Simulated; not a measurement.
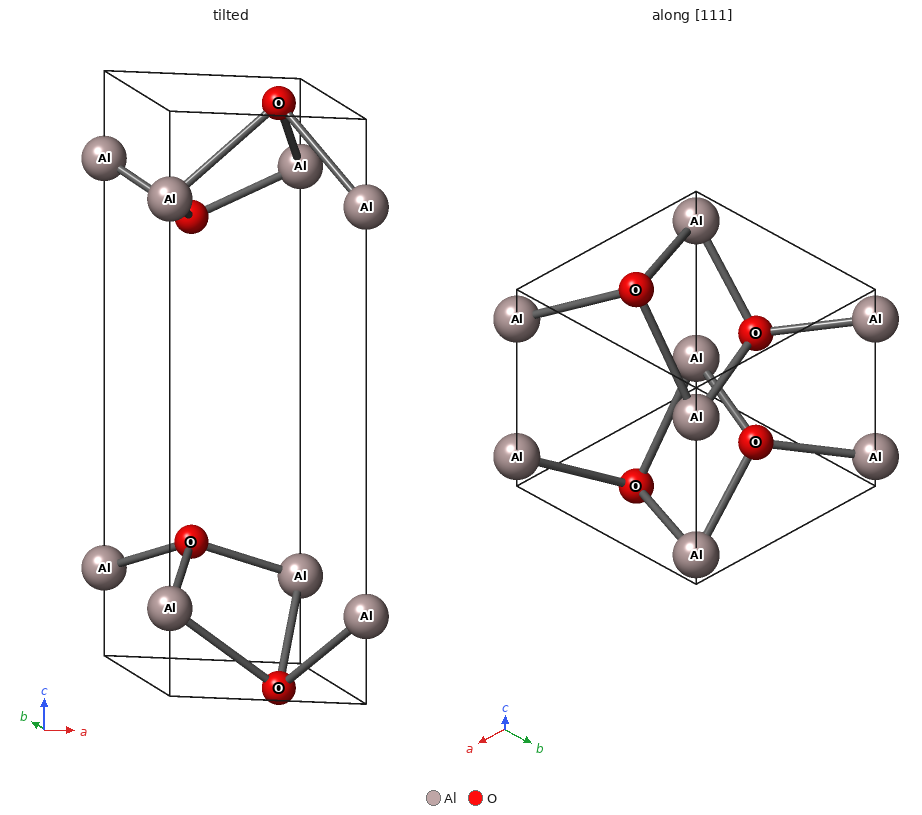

An orthographic ball-and-stick view of the structure, slightly off an axis and along [111]. The lines enclose the conventional unit cell; boundary atoms appear with their images.

Description:

- It has the composition Al2O3.
- It belongs to space group P-6m2 (No. 187) and has a primitive hexagonal lattice.
- It has 5 atoms to the cell (2 Al, 3 O).
- Every Al atom has six O as neighbours. O takes two kinds of site: 2h with three Al in a trigonal pyramidal arrangement; 1e with six Al in a distorted trigonal prismatic arrangement.
- The contacts within bonding distance build Al2O3 layers parallel to (001).

Starting structure: a structure listed in the Materials Project. The cell was then strained or its atoms displaced on purpose. An electronic-structure calculation with the program was run on it.

At this level of theory the cell isn't at rest (stretched, at -22 GPa and forces up to 1.5 eV/Å), so its distances can differ from those at equilibrium, the more so the softer the solid.
